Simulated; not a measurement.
# Band-structure calculation, with input and output: Bi2Te2Se

Bi2Te2Se (5 atoms in the cell), computed with DFT, r2SCAN+rVV10, plane waves, PAW, no spin polarisation.

The structure derives from a Materials Project entry. The geometry comes from this level: r2scan-rvv10. Figures and captions count atoms from 1; the log counts them from 0 in places.

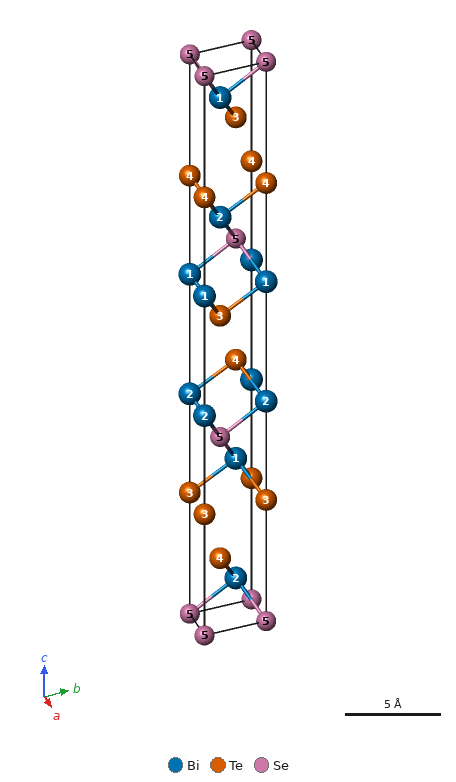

The input geometry (ball-and-stick view of the cell 3 times as large as that of the calculation, set on its symmetry axes, seen slightly off an axis; atoms are numbered from 1 in the order of the input). Near neighbours in the crystal (not all of them lie inside the picture): Bi has 3 Se at 3.09 Å and 3 Te at 3.04 Å; Te has 3 Bi at 3.04 Å; Se has 6 Bi at 3.09 Å.

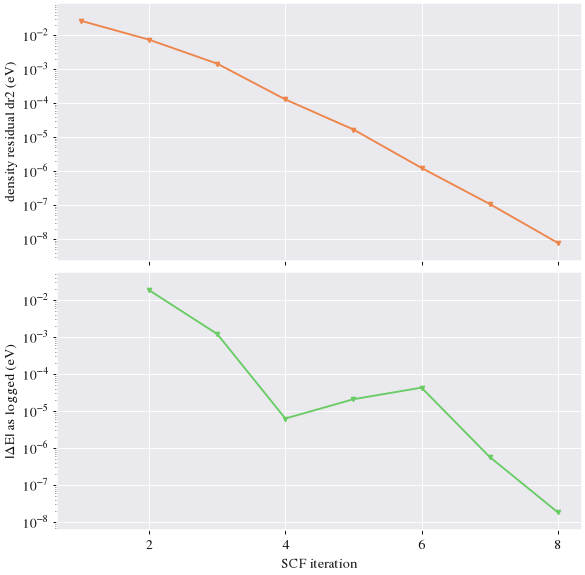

Convergence of the self-consistent field: density residual dr2 and size of the energy change against the SCF iteration. The residual falls at every step.

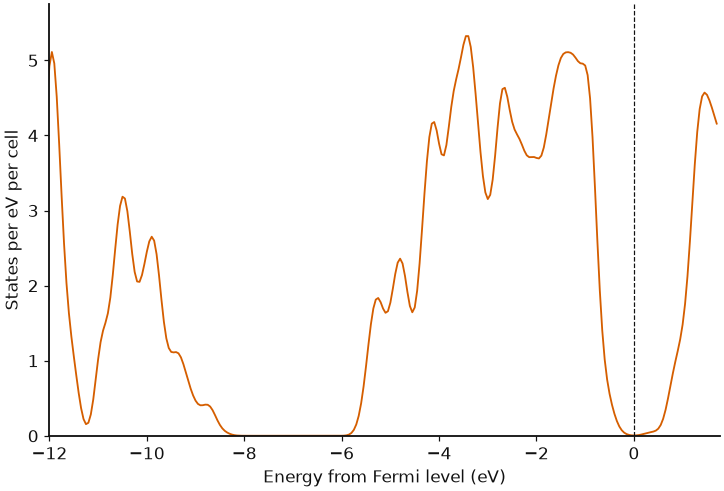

Density of states (the curve is built from the levels of the k mesh with Gaussians 0.3 eV wide, which also blur the band edges), with energies from the Fermi level. The curves stop near 1.7 eV above the Fermi level, where the computed bands end. Small ripples come from the finite k-point mesh.

These pictures come from the run below.

### Input file
```yaml
crystal:
  lattice:
    - [2.1523653861, 1.2426687351, 10.2855265255]
    - [-2.1523653861, 1.2426687351, 10.2855265255]
    - [0.0, -2.4853374701, 10.2855265255]
  atoms:
    - { symbol: Bi, position: [0.6069039404, 0.6069039404, 0.6069039404] }
    - { symbol: Bi, position: [0.3930960596, 0.3930960596, 0.3930960596] }
    - { symbol: Te, position: [0.2166794113, 0.2166794113, 0.2166794113] }
    - { symbol: Te, position: [0.7833205887, 0.7833205887, 0.7833205887] }
    - { symbol: Se, position: [0.0, 0.0, 0.0] }
kpoints:
  mp_grid: { grid: [8, 8, 8] }
  band_path:
    path:
      - [0.0, 0.0, 0.0]
      - [0.5, 0.5, 0.5]
      - [0.8236021327, 0.1763978673, 0.5]
      - [0.5, -0.1763978673, 0.1763978673]
      - [0.5, 0.0, 0.0]
      - [0.3381989337, -0.3381989337, 0.0]
      - [0.6618010663, 0.0, 0.3381989337]
      - [0.5, 0.0, 0.5]
    npoints: 1
hamiltonian:
  xc: r2scan
  dispersion: rvv10
scf:
  occupations: { method: fermi_dirac, width: 0.03 }
  n_extra_bands: 5
output:
  forces: true
  stress: true
  eigenvalues: true
```

Run as:
```bash
dft run input.yaml --threads 2 --pin off --max-ram 2211MiB --backend cpu --events-out ev --progress --plain --runs-dir out
```

### Output
```
basis.fft_grid_basis auto: the FFT boxes are laid along the combinations [[1, 0, -1], [0, 1, -1], [0, 0, 1]] of the cell's own vectors, 4.305, 4.305 and 10.582 Å long. The dense box has 36×36×90 points. Along the cell's own vectors, as sized, it would have 90×90×90, 6.25 times as many. Of the 12 symmetry operations that the crystal satisfies within crystal.symmetry.tolerance (time reversal apart; of a slab, those that keep its plane) the dense box along the cell's own vectors carries 12, and the one as laid loses 8 of those. basis.fft_grid_basis: typed keeps the cell's own vectors: state it where this run's energies or levels are differenced outside the engine with another run's, or held beside a run that keeps those vectors.
scf.n_extra_bands = 5 over 39 filled bands (N_el = 78.0): the run solves 44 bands
Engine: dft, aarch64-unknown-linux-gnu
Pseudopotentials: kind: paw
Pseudopotential: Bi, paw, valence charge 15, recommended cutoff 500 eV (meta_gga), Bi.paw
Pseudopotential: Te, paw, valence charge 16, recommended cutoff 500 eV (meta_gga), Te.paw
Pseudopotential: Se, paw, valence charge 16, recommended cutoff 500 eV (meta_gga), Se.paw
Functional definition: r2SCAN+rVV10
  parameter k0 = 0.174
  parameter k1 = 0.065
  parameter a1 = 4.9479
  exchange = r2scan_x(k0 = k0, k1 = k1, a1 = a1)
  correlation = r2scan_c + rvv10(11.95, 0.0093)
Crystal: 5 atoms, lattice volume = 165.063 Å³
Basis set: ecut = 500 eV, 4201 PW (Γ), FFT grids on a1−a3, a2−a3, a3, exchange–correlation on 144×144×360 points (64 copies of the dense FFT grid, shifted against one another)
Bands: 44, of which v1, the nominal top of the filled ones, is band 39 counted from 1 (38 counted from 0)
Symmetry: 12 space group operations
Space group: R-3m (ITA 166), of the structure as read, at distance tolerance 5.5e-5 Å
k-points: 65 of 512
Non-local potential: Bi, projectors of the file, l = 0: 2, l = 1: 2, l = 2: 2, l = 3: 2
Non-local potential: Te, projectors of the file, l = 0: 2, l = 1: 2, l = 2: 2, l = 3: 2
Non-local potential: Se, projectors of the file, l = 0: 2, l = 1: 2, l = 2: 3, l = 3: 1
PAW form: soft (Blöchl's): semilocal exchange-correlation on the pseudo side does not see the compensation charge
rVV10 density: all electrons in the spheres
PAW frozen core: Bi, regenerated for the run's functional (the file was generated under x = pbe(κ = 0.804, μ = 0.2195149727645171), c = pbe(β = 0.06672455060314922))
PAW frozen core: Te, regenerated for the run's functional (the file was generated under x = pbe(κ = 0.804, μ = 0.2195149727645171), c = pbe(β = 0.06672455060314922))
PAW frozen core: Se, regenerated for the run's functional (the file was generated under x = pbe(κ = 0.804, μ = 0.2195149727645171), c = pbe(β = 0.06672455060314922))
PAW one-centre angular grid: Bi, 590 points (default); XC on 160 Gauss nodes
PAW one-centre angular grid: Te, 590 points (default); XC on 160 Gauss nodes
PAW one-centre angular grid: Se, 590 points (default); XC on 160 Gauss nodes
Initial density: superposition of atomic densities (neutral atoms: chi_scale 0, normalization atom), corrected by the library's trained network
Initial wavefunctions: pseudopotential atomic-orbital guess
Functional: x = r2scan, c = r2scan + rvv10(b = 11.95, C = 0.0093); τ floored in thin density (d = 2e-4 eV/Å³)
SCF iter   1: F=—  HF=-44279.620025 eV  |F-HF|=—  |Δ(HF+E_count)|=         —  Δρ=3.44e-3  dr2=2.67e-2  dr2_τ=7.91e-3  ethr=1.77e-3  ⟨swp⟩=8.2  Hψ=11989  notcnv=0
preconditioner: auto → Resta (q_TF=auto, 2.408 Å⁻¹)  ε∞=4.4  [insulator: Δε(μ)=0.504 eV  Ē_g=8.246 eV  σ=0.030 eV  W_gap=1.00  n_scr=42 (ndim 8)  ℏωp=15.3 eV  f_vac=0.029  D(μ)=0.00/eV (n_scr^D=0)  ε∞_Penn≈4.4]
SCF iter   2: F=—  HF=-44279.638345 eV  |F-HF|=—  |Δ(HF+E_count)|=   1.83e-2  Δρ=1.91e-3  dr2=7.42e-3  dr2_τ=2.41e-4  ethr=3.43e-5  ⟨swp⟩=2.0  Hψ=6187  notcnv=0  defer=53
SCF iter   3: F=—  HF=-44279.639542 eV  |F-HF|=—  |Δ(HF+E_count)|=   1.20e-3  Δρ=6.35e-4  dr2=1.46e-3  dr2_τ=4.20e-5  ethr=9.52e-6  ⟨swp⟩=2.2  Hψ=3827  notcnv=0  defer=53
SCF iter   4: F=—  HF=-44279.639548 eV  |F-HF|=—  |Δ(HF+E_count)|=   6.26e-6  Δρ=2.59e-4  dr2=1.29e-4  dr2_τ=2.93e-6  ethr=1.87e-6  ⟨swp⟩=2.4  Hψ=4220  notcnv=0  defer=53
SCF iter   5: F=—  HF=-44279.639569 eV  |F-HF|=—  |Δ(HF+E_count)|=   2.08e-5  Δρ=8.45e-5  dr2=1.68e-5  dr2_τ=1.95e-7  ethr=1.66e-7  ⟨swp⟩=2.0  Hψ=3651  notcnv=0  defer=53
SCF iter   6: F=—  HF=-44279.639612 eV  |F-HF|=—  |Δ(HF+E_count)|=   4.27e-5  Δρ=2.42e-5  dr2=1.24e-6  dr2_τ=2.79e-8  ethr=2.15e-8  ⟨swp⟩=2.0  Hψ=5342  notcnv=0  defer=53
SCF iter   7: F=—  HF=-44279.639612 eV  |F-HF|=—  |Δ(HF+E_count)|=   5.76e-7  Δρ=6.97e-6  dr2=1.08e-7  dr2_τ=4.67e-9  ethr=1.59e-9  ⟨swp⟩=3.0  Hψ=5016  notcnv=0  defer=53
SCF iter   8: F=-44279.639612 eV  HF=-44279.639612 eV  |F-HF|=1.50e-9  |Δ(HF+E_count)|=   1.84e-8  Δρ=1.96e-6  dr2=7.72e-9  dr2_τ=1.60e-10  ethr=1.28e-10  ⟨swp⟩=9.5  Hψ=12621  notcnv=0
SCF 1 converged in 8 iterations: F = -44279.639612 eV  dr2 = 7.72e-9
  greatest PAW one-centre occupation: 1.000 electrons in one spin orbital (limit 2), on the Se atom at site 4 (counted from 0), in its partial waves of l = 2
NSCF: frozen V_eff on 8 k-points
SCF converged after 8 iterations
Free energy (F): -44279.639612 eV
Harris-Foulkes:  -44279.639612 eV  (|F-HF|=1.50e-9)
Internal energy: -44279.639612 eV  (E = F + TS)
E sigma→0 (E₀):  -44279.639612 eV
Entropy (-TS):   -0.000000 eV (-0.000 meV/atom)
Fermi energy:    8.763251 eV
--- Per-component energies (eV) ---
  E_band       = -1198.770181
  E_kinetic    = 1078.521306
  E_local      = -8617.788433  (includes V_loc(G=0)·N_el)
  E_nonlocal   = -90.536095
  E_hartree    = 4099.203922
  E_xc         = -599.072386
  E_vxc        = -640.831473  (∫ρ·V_xc dr)
  E_paw        = -32674.273992  (= ΣΔE_a)
  E_vpaw       = -1166.786570  (= ΣTr[D̂ρ^β])
  E_aug_tail   = -0.000485  (compensation charges beyond the density's cutoff)
  E_vtau       = 40.244243  (kinetic-family band-sum trace: ∫τ·v_τ [+ j·A + Jᵃ·Aᵃ] dr)
  E_ewald      = -7476.249484
  E_core_change = 0.556035  (= ΣΔE_core)
  E_smearing   = -0.000000  (= −TS)
  E_closure    = -0.000000  (closes the sum)
  Σ components = -44279.639612   (vs F -44279.639612, Δ=0.00e0)
--- Forces (eV/Å), atoms counted from 1 ---
  atom   1  Bi     0.00000000    -0.00000000    -0.01169114
  atom   2  Bi     0.00000000     0.00000000     0.01169114
  atom   3  Te     0.00000000    -0.00000000    -0.00502495
  atom   4  Te     0.00000000     0.00000000     0.00502495
  atom   5  Se    -0.00000000     0.00000000    -0.00000000
  max |Σ_I F_I| component: 1.73e-18 eV/Å
--- Stress (GPa, compression-positive) ---
       -0.006375       0.000000       0.000000
        0.000000      -0.006375       0.000000
        0.000000       0.000000       0.014842
  P = ⅓ Tr σ = 0.0007 GPa (0.007 kbar)
--- Band table (eV; the first three rows and the last of 65) ---
  k-point 0: bands = ["-39.5562", "-39.5549", "-39.5549", "-39.5417", "-39.5417", "-28.7782", "-28.7782", "-28.7766", "-28.7766", "-28.7692", "-28.7692", "-28.7689", "-28.7689", "-28.7656", "-28.7656", "-15.3532", "-15.3532", "-15.3503", "-15.3503", "-15.3407", "-15.3389", "-15.3373", "-15.3373", "-15.3328", "-15.3328", "-5.8645", "-4.5655", "-3.7543", "-0.4912", "-0.1300", "6.3305", "6.3929", "6.3929", "6.5416", "7.1442", "7.1442", "7.6065", "7.6065", "8.5035", "9.0234", "9.7624", "9.7624", "10.7969", "11.0874"]
  k-point 1: bands = ["-39.5562", "-39.5549", "-39.5549", "-39.5417", "-39.5417", "-28.7782", "-28.7780", "-28.7766", "-28.7764", "-28.7694", "-28.7693", "-28.7689", "-28.7687", "-28.7655", "-28.7654", "-15.3551", "-15.3516", "-15.3509", "-15.3481", "-15.3398", "-15.3390", "-15.3376", "-15.3369", "-15.3339", "-15.3326", "-5.7334", "-4.4295", "-3.6664", "-0.5909", "-0.2786", "5.4621", "5.7590", "6.0667", "6.3859", "7.1058", "7.2519", "7.3911", "7.5713", "7.8444", "9.8463", "10.2256", "10.4332", "10.8078", "11.1212"]
  k-point 2: bands = ["-39.5562", "-39.5549", "-39.5549", "-39.5417", "-39.5417", "-28.7781", "-28.7777", "-28.7768", "-28.7759", "-28.7697", "-28.7693", "-28.7689", "-28.7684", "-28.7651", "-28.7650", "-15.3604", "-15.3557", "-15.3465", "-15.3437", "-15.3425", "-15.3382", "-15.3363", "-15.3346", "-15.3321", "-15.3317", "-5.3615", "-4.0456", "-3.4372", "-1.0264", "-0.6334", "4.4277", "5.0891", "5.3631", "5.5553", "6.5191", "6.7530", "7.4199", "7.4392", "7.9453", "9.7370", "10.5689", "10.7924", "11.3507", "11.5890"]
  k-point 64: bands = ["-39.5562", "-39.5549", "-39.5549", "-39.5417", "-39.5417", "-28.7782", "-28.7782", "-28.7766", "-28.7766", "-28.7692", "-28.7692", "-28.7689", "-28.7689", "-28.7656", "-28.7656", "-15.3532", "-15.3532", "-15.3503", "-15.3503", "-15.3407", "-15.3389", "-15.3373", "-15.3373", "-15.3328", "-15.3328", "-5.8411", "-4.7172", "-3.5204", "-1.0326", "0.3657", "5.8180", "6.3866", "6.3866", "7.2416", "7.2815", "7.2815", "7.4267", "7.4267", "7.9479", "9.4562", "10.0082", "10.0082", "10.6909", "10.8291"]
```

### Summary

```tsv
quantity	value
outcome	converged
space group (tolerance 0.01 Å)	R-3m (166)
electrons treated	78
free energy	−44279.6396 eV
Fermi energy	8.763 eV
band gap	0.52 eV
pressure	0.00 GPa
largest force (length of the vector)	0.012 eV/Å
hardware	2 threads of Arm Neoverse V1, 24 GiB of memory available, shared host
wall time	56 s (CPU time 1.8 min)
peak memory	1.2 GiB
```

Spin–orbit coupling is left out, which matters for Bi.
